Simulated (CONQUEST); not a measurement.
# TeO2 (P1) in CONQUEST: convergence with scf tolerance

Aim: find how far scf tolerance must go before the results for TeO2 settle, at LDA. This setting moves, with any that are tied to it; all else stays.

Program: CONQUEST 1.3. These are calculated values, not measurements. Logs are shortened: lines on timing, memory, paths and dates and some standing lists are left out, and cuts for length are marked.

**1. The cell of the first run**

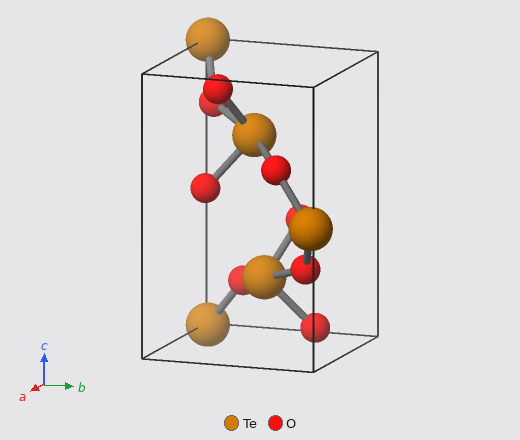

The structure, seen slightly off an axis (tellurium orange, oxygen red).

The cell isn't the ideal one: atoms moved at random.

**2. With scf tolerance 0.01**

Conquest_input reads:

```
IO.Title TeO2
IO.Coordinates coords.dat
IO.FractionalAtomicCoords T
IO.Iprint 2
IO.Iprint_init 1
General.NumberOfSpecies 2
General.PseudopotentialType hamann
AtomMove.TypeOfRun static
AtomMove.FullStress T
Grid.GridCutoff 150
DM.SolutionMethod diagon
Diag.MPMesh T
Diag.GammaCentred T
Diag.MPMeshX 4
Diag.MPMeshY 4
Diag.MPMeshZ 3
Diag.kT 0.00183747
minE.SCTolerance 0.01
SC.MaxIters 100
IO.AtomChargeOutput T
%block ChemicalSpeciesLabel
1 127.600 Te
2 16.000 O
%endblock
```

coords.dat reads:

```
    9.0631264937     0.0000000000     0.0000000000
    0.0000000000     9.0631264937     0.0000000000
    0.0000000000     0.0000000000    14.4110514264
12
  0.4930550000   0.5225000000   0.2474850000 1 T T T
  0.9850100000   0.9784430000   0.5001720000 1 T T T
  0.5253330000   0.4765600000   0.7485320000 1 T T T
  0.0239810000   0.0165080000   0.9984060000 1 T T T
  0.1403090000   0.2658920000   0.1802830000 2 T T T
  0.7713560000   0.3571650000   0.9348870000 2 T T T
  0.8601980000   0.7295450000   0.6788010000 2 T T T
  0.2306270000   0.6355780000   0.4229270000 2 T T T
  0.3556700000   0.7680970000   0.0646030000 2 T T T
  0.7310210000   0.8523620000   0.3200370000 2 T T T
  0.6534900000   0.2394160000   0.5673430000 2 T T T
  0.2620670000   0.1410130000   0.8156670000 2 T T T
```

Potentials or basis: PseudoDojo NC LDA, SZP, grid cutoff 150 Ha.

Command:

```
> OMP_NUM_THREADS=1 Conquest
```

The log of the run:

```text
Simulation cell dimensions:     9.0631 a0 x     9.0631 a0 x    14.4111 a0

      Atomic coordinates (a0)
         Atom         X         Y         Z  Species
            1    4.4686    4.7355    3.5665        1
            2    8.9273    8.8678    7.2080        1
            3    4.7612    4.3191   10.7871        1
            4    0.2173    0.1496   14.3881        1
            5    1.2716    2.4098    2.5981        2
            6    6.9909    3.2370   13.4727        2
            7    7.7961    6.6120    9.7822        2
            8    2.0902    5.7603    6.0948        2
            9    3.2235    6.9614    0.9310        2
           10    6.6253    7.7251    4.6121        2
           11    5.9227    2.1699    8.1760        2
           12    2.3751    1.2780   11.7546        2

         Monkhorst-Pack mesh:   4 x   4 x   3 gamma-centred
        This calculation includes non-local pseudopotentials,
         with a maximum core radius of      6.86982683

    Job title: TeO2
    Job to be run: static calculation

[... 5 lines left out ...]
      Using Fermi-Dirac smearing

    Integration grid size:     60 x   60 x   80

    Integration grid spacing:  0.151 a0 x 0.151 a0 x 0.180 a0

    Number of species:  2
    --------------------------------------------------------
    |   #  mass (au)  Charge (e)  SF Rad (a0)  NSF  Label  |
    --------------------------------------------------------
    |   1    127.600      16.000        7.206   14  Te     |
    |   2     16.000       6.000        5.044    9  O      |
    --------------------------------------------------------
          SCF tolerance:                 0.01000000
          SCF iterations:               100

    LibXC version:  6. 2. 2
    Using the LDA functional Slater exchange
    Using the LDA functional Perdew & Wang

           radial cut-off to be used is taken to be max PAO cut-off radius for this species:    6.869827

           greatest ang. mom. for making density from PAOs:  2

           radial cut-off to be used is taken to be max PAO cut-off radius for this species:    4.856058

           greatest ang. mom. for making density from PAOs:  2
    Minimum blocs/proc is     4500. Maximum blocs/proc is     4500
    set_atom_dens: In set_atomic_density, electrons :     112.000000000000
 matrix_size & matrix_size_padH =          128         128

    Screened ion int: energy:    -418.569602395086 Ha

    new_SC_potl: Starting.  Tolerance:  0.10000E-01

    PulayMixSC: Starting Pulay mixing, A_up =  0.500 A_dn =  0.500
    PulayMixSC: Spin non-polarised calculation.
          Harris-Foulkes Energy            :      -550.610301041133766 Ha
          (TS=0 as O(N) or entropic contribution is negligible)
          DFT Total Energy                 :      -549.088728668157501 Ha
          Total number of electrons        :       112.000000000001251
    PulayMixSC: Pulay iteration     1 residual:              0.51903E-02
    PulayMixSC: reached SCF residual of  0.51903E-02 after      1 iterations
      | Number of electrons      =       112.000000
      |* band energy as 2Tr[K.H] =       -99.167510128702020 Ha
      |  screened ion-ion energy =      -418.569602395085553 Ha
      |  Ha correction           =        -1.776294766954393 Ha
      |  XC correction           =       -32.873188517346122 Ha
      |* Harris-Foulkes energy   =      -550.610301041133766 Ha
      |* DFT total energy        =      -549.088728668157501 Ha
      |  estimated accuracy      =        -1.521572372976266 Ha

    force: Forces on atoms (Ha/a0)
    force:  Atom   X              Y              Z
    force:     1  -0.3415830359   0.3966628164   0.0171069450
    force:     2  -0.3779103317  -0.3581625522   0.0072759917
    force:     3   0.3767403844  -0.3633319935  -0.0006218919
    force:     4   0.3840793341   0.3657130008   0.0032210064
    force:     5   0.0399997894  -0.0683793191  -0.1175928877
    force:     6  -0.0613437705  -0.0327183334  -0.1264886920
    force:     7  -0.0347790493   0.0517025220  -0.1020117892
    force:     8   0.0652892425   0.0474353542  -0.0921550214
    force:     9  -0.0201469828  -0.0475642141   0.1154738745
    force:    10   0.0451517354  -0.0373723241   0.1019016173
    force:    11   0.0298784465   0.0258837601   0.1051503622
    force:    12  -0.0308154542   0.0319900344   0.1035636232

    force: Maximum force :        0.39666282(Ha/a0) on atom         1 in y direction
    force: Force Residual:        0.31964178 Ha/a0
    force: Total stress:         -4.29032795    -0.16302919     1.63193076 GPa
                            -0.16302919    -5.29804573    -1.10671276
                             1.63193076    -1.10671276    10.73926862
    force: Average pressure:     -0.38363165 GPa

    force: Finished force
    get_E_and_F: Change in energy during last step of electronic optimisation: -0.55061E+03

    BIBLIOGRAPHY: Please consider citing the following references in the conquest.bib file

    CONQUEST:         Bowler2002pt, Miyazaki2004, Nakata2020
    Basis:            Bowler2019
    DM:               Bowler:2006xr
    Pseudopotentials: Hamann2013, Bowler2019
    XC references from LibXC:
      P. A. M. Dirac.,  Math. Proc. Cambridge Philos. Soc. 26, 376 (1930)
```

It took 33 s on 1 thread of Intel Xeon Platinum 8488C (Sapphire Rapids), shared host; peak memory 1.2 GiB.

Results:

| Property | Result |
| --- | --- |
| Free energy | -14982.8696 eV |
| Band gap on the k mesh | 4.09 eV, indirect (least direct gap 4.13 eV) |
| Mulliken charges | Te +2.42, +2.43, +2.40; O -1.23, -1.21, -1.22, -1.20 e |

**3. With scf tolerance 0.001**

Edit Conquest_input of step 2 so:

```diff
@@ -17,3 +17,3 @@
 Diag.kT 0.00183747
-minE.SCTolerance 0.01
+minE.SCTolerance 0.001
 SC.MaxIters 100
```

coords.dat is that of step 2.

Potentials or basis: PseudoDojo NC LDA, SZP, grid cutoff 150 Ha.

Command:

```
> OMP_NUM_THREADS=1 Conquest
```

It took 40 s on 1 thread of Intel Xeon Platinum 8488C (Sapphire Rapids), shared host; peak memory 1.2 GiB.

What came out:

* Free energy: -14965.7643 eV
* Band gap on the k mesh: 2.63 eV, indirect (least direct gap 2.71 eV)
* Mulliken charges: Te +1.15, +1.16; O -0.65, -0.60, -0.55, -0.59, -0.58, -0.54 e

**4. With scf tolerance 0.0001**

Edit Conquest_input of step 3 so:

```diff
@@ -17,3 +17,3 @@
 Diag.kT 0.00183747
-minE.SCTolerance 0.001
+minE.SCTolerance 0.0001
 SC.MaxIters 100
```

coords.dat is that of step 3.

Command:

```
> OMP_NUM_THREADS=1 Conquest
```

Run time: 49 s. Hardware: 1 thread of Intel Xeon Platinum 8488C (Sapphire Rapids), shared host; peak memory 1.2 GiB.

It converged, with:

```yaml
Free_energy: -14965.5537 eV
Pressure: 6.8 GPa
Band_gap_on_the_k_mesh: 2.41 eV, indirect (least direct gap 2.54 eV)
Mulliken_charges: Te +1.10, +1.11, +1.12; O -0.54, -0.55, -0.56, -0.57 e
```

**5. With scf tolerance 1e-05**

Edit Conquest_input of step 4 so:

```diff
@@ -17,3 +17,3 @@
 Diag.kT 0.00183747
-minE.SCTolerance 0.0001
+minE.SCTolerance 1e-05
 SC.MaxIters 100
```

coords.dat is that of step 4.

Command:

```
> OMP_NUM_THREADS=1 Conquest
```

It took 58 s on 1 thread of Intel Xeon Platinum 8488C (Sapphire Rapids), shared host; peak memory 1.2 GiB.

Results (log left out):

```yaml
Free_energy: -14965.5517 eV
Pressure: 6.9 GPa
Largest_force: 1.997 eV/Å
Band_gap_on_the_k_mesh: 2.41 eV, indirect (least direct gap 2.54 eV)
Mulliken_charges: Te +1.10, +1.11, +1.12; O -0.55, -0.56 e
```

**6. With scf tolerance 1e-06**

Edit Conquest_input of step 5 so:

```diff
@@ -17,3 +17,3 @@
 Diag.kT 0.00183747
-minE.SCTolerance 1e-05
+minE.SCTolerance 1e-06
 SC.MaxIters 100
```

coords.dat is that of step 5.

Potentials or basis: PseudoDojo NC LDA, SZP, grid cutoff 150 Ha.

Command:

```
> OMP_NUM_THREADS=1 Conquest
```

Wall time 71 s (1 thread of Intel Xeon Platinum 8488C (Sapphire Rapids), shared host); peak memory 1.2 GiB.

The run converged. Its results:

| Property | Result |
| --- | --- |
| Free energy | -14965.5517 eV |
| Pressure | 6.9 GPa |
| Largest force | 1.993 eV/Å |
| Band gap on the k mesh | 2.42 eV, indirect (least direct gap 2.54 eV) |
| Mulliken charges | Te +1.10, +1.11, +1.12; O -0.55, -0.56 e |

**7. With scf tolerance 1e-07**

Edit Conquest_input of step 6 so:

```diff
@@ -17,3 +17,3 @@
 Diag.kT 0.00183747
-minE.SCTolerance 1e-06
+minE.SCTolerance 1e-07
 SC.MaxIters 100
```

coords.dat is that of step 6.

Command:

```
> OMP_NUM_THREADS=1 Conquest
```

Run time: 79 s. Hardware: 1 thread of Intel Xeon Platinum 8488C (Sapphire Rapids), shared host; peak memory 1.2 GiB.

Results (log left out):

* Free energy: -14965.5517 eV
* Pressure: 6.9 GPa
* Largest force: 1.993 eV/Å
* Band gap on the k mesh: 2.42 eV, indirect (least direct gap 2.54 eV)
* Mulliken charges: Te +1.10, +1.11, +1.12; O -0.55, -0.56 e

**8. With scf tolerance 1e-08**

Edit Conquest_input of step 7 so:

```diff
@@ -17,3 +17,3 @@
 Diag.kT 0.00183747
-minE.SCTolerance 1e-07
+minE.SCTolerance 1e-08
 SC.MaxIters 100
```

coords.dat is that of step 7.

Command:

```
> OMP_NUM_THREADS=1 Conquest
```

Wall time 93 s (1 thread of Intel Xeon Platinum 8488C (Sapphire Rapids), shared host); peak memory 1.2 GiB.

Results (log left out):

* Free energy: -14965.5517 eV
* Pressure: 6.9 GPa
* Largest force: 1.993 eV/Å
* Band gap on the k mesh: 2.42 eV, indirect (least direct gap 2.54 eV)
* Mulliken charges: Te +1.10, +1.11, +1.12; O -0.55, -0.56 e

**9. With scf tolerance 1e-09**

Edit Conquest_input of step 8 so:

```diff
@@ -17,3 +17,3 @@
 Diag.kT 0.00183747
-minE.SCTolerance 1e-08
+minE.SCTolerance 1e-09
 SC.MaxIters 100
```

coords.dat is that of step 8.

Potentials or basis: PseudoDojo NC LDA, SZP, grid cutoff 150 Ha.

Command:

```
> OMP_NUM_THREADS=1 Conquest
```

Run time: 1.8 min. Hardware: 1 thread of Intel Xeon Platinum 8488C (Sapphire Rapids), shared host; peak memory 1.2 GiB.

The run converged. Its results:

* Free energy: -14965.5517 eV
* Pressure: 6.9 GPa
* Largest force: 1.993 eV/Å
* Band gap on the k mesh: 2.42 eV, indirect (least direct gap 2.54 eV)
* Mulliken charges: Te +1.10, +1.11, +1.12; O -0.55, -0.56 e

**10. Result**

| scf tolerance | energy less the tightest run, at zero smearing (meV/atom) | gap on the mesh (eV) | SCF cycles | CPU time (s) | peak memory (GiB) |
| --- | --- | --- | --- | --- | --- |
| 0.01 | -1443.15 | 4.091 | 1 | 33 | 1.2 |
| 0.001 | -17.71 | 2.626 | 3 | 40 | 1.2 |
| 0.0001 | -0.17 | 2.410 | 6 | 49 | 1.2 |
| 1e-05 | 0.00 | 2.414 | 8 | 58 | 1.2 |
| 1e-06 | 0.00 | 2.416 | 11 | 71 | 1.2 |
| 1e-07 | 0.00 | 2.416 | 14 | 79 | 1.2 |
| 1e-08 | 0.00 | 2.416 | 17 | 93 | 1.2 |
| 1e-09 | 0.00 | 2.416 | 20 | 110 | 1.2 |

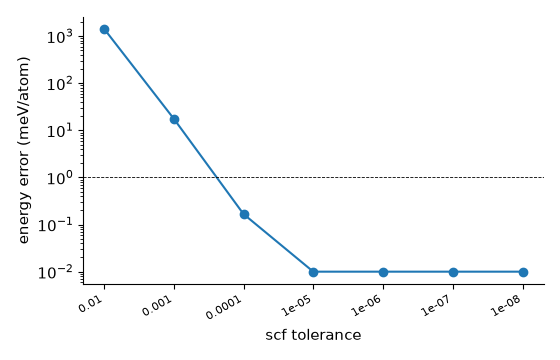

Size of the energy error against the tightest run, which is left out; errors under 0.01 meV/atom are drawn at 0.01, and the dashed line marks 1 meV/atom.

Against the tightest run, the energy stays within 1 meV/atom from 0.0001 on; the gap on the mesh stays within 0.01 eV from 0.0001 on. The tightest run that finished is the yardstick and may itself not be fully converged.

Caveats: the atomic basis is small; spin-orbit coupling is left out, which moves the levels of the heavy elements; an odd mesh through Γ misses points on the zone boundary, where band edges often lie; the basis of atomic orbitals isn't converged, which shifts pressures, moduli and gaps.
